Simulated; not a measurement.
System: SnO₂, space group Pbcn (No. 60).

The given structure:
```xyz
12
Lattice="4.7034 0.0000 0.0000 0.0000 5.6950 0.0000 0.0000 0.0000 5.2042" Properties=species:S:1:pos:R:3 pbc="T T T"
Sn    2.3517    3.8003    3.9032
Sn    0.0000    4.7421    1.3011
Sn    2.3517    1.8946    1.3011
Sn    0.0000    0.9528    3.9032
O     3.4382    3.4449    0.4041
O     1.0865    5.0975    4.8001
O     3.6169    5.0975    3.0062
O     1.2652    3.4449    2.1980
O     3.4382    2.2500    3.0062
O     1.0865    0.5974    2.1980
O     3.6169    0.5974    0.4041
O     1.2652    2.2500    4.8001
```

Computed with an electronic-structure code: Born effective charges by linear response at the zone centre, in units of the proton charge, Cartesian axes of the given cell; plane waves with PAW datasets. Level: LDA, no spin polarisation.

| setting | value |
| --- | --- |
| wave cutoff | 420 eV |
| k mesh | 6×6×6 |
| occupations | fixed |
| pressure | 0 GPa |

What does the calculation give for the mean Born effective charge of each atom? The cases: Sn 1; Sn 2; Sn 3; Sn 4; O 1; O 2; O 3; O 4; O 5; O 6; O 7; O 8.

Sn 1, Sn 2, Sn 3 and Sn 4 share the largest size, 4.29 e, and the charges add up to 0.00 e. Sn 1, Sn 2, Sn 3 and Sn 4 are equally anisotropic; for Sn 1: its diagonal components run from 4.16 to 4.41 e. The Born charge xx, in e, is 4.157 for Sn 1, 4.157 for Sn 2, 4.157 for Sn 3, 4.157 for Sn 4, −2.079 for O 1, −2.079 for O 2, −2.079 for O 3, −2.079 for O 4, −2.079 for O 5, −2.079 for O 6, −2.079 for O 7 and −2.079 for O 8. The Born charge zz, in e, is 4.410 for Sn 1, 4.410 for Sn 2, 4.410 for Sn 3, 4.410 for Sn 4, −2.205 for O 1, −2.205 for O 2, −2.205 for O 3, −2.205 for O 4, −2.205 for O 5, −2.205 for O 6, −2.205 for O 7 and −2.205 for O 8.

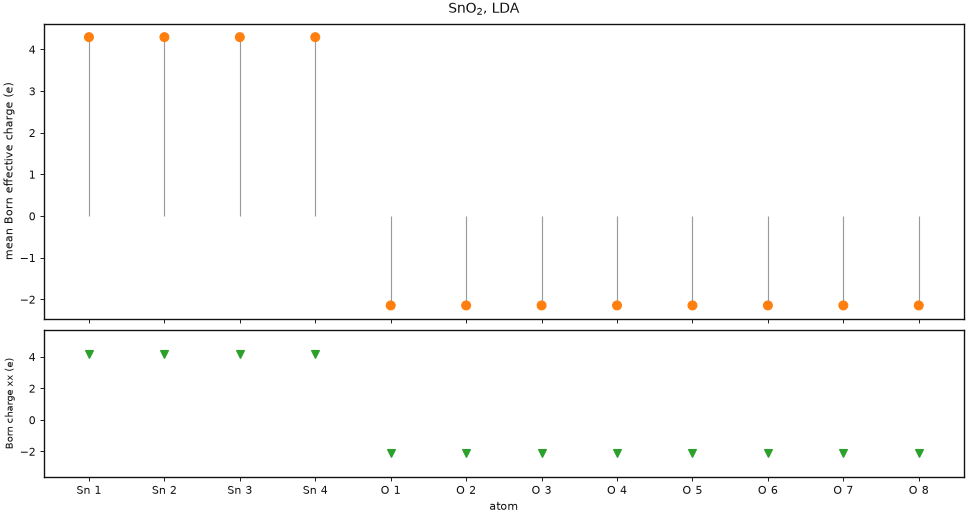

Note: response not fully shown to be converged on the k mesh.

The LDA phonon run behind this took 3.4 min of wall time on 4 threads of Intel Xeon 6975P-C (Granite Rapids), with a peak memory of 4.3 GiB. The command was `dft run input.yaml --threads 4 --pin off --max-ram 12288MiB --backend cpu --events-out ev --progress --plain --runs-dir out`. The host was shared with other jobs. The program was a development build.
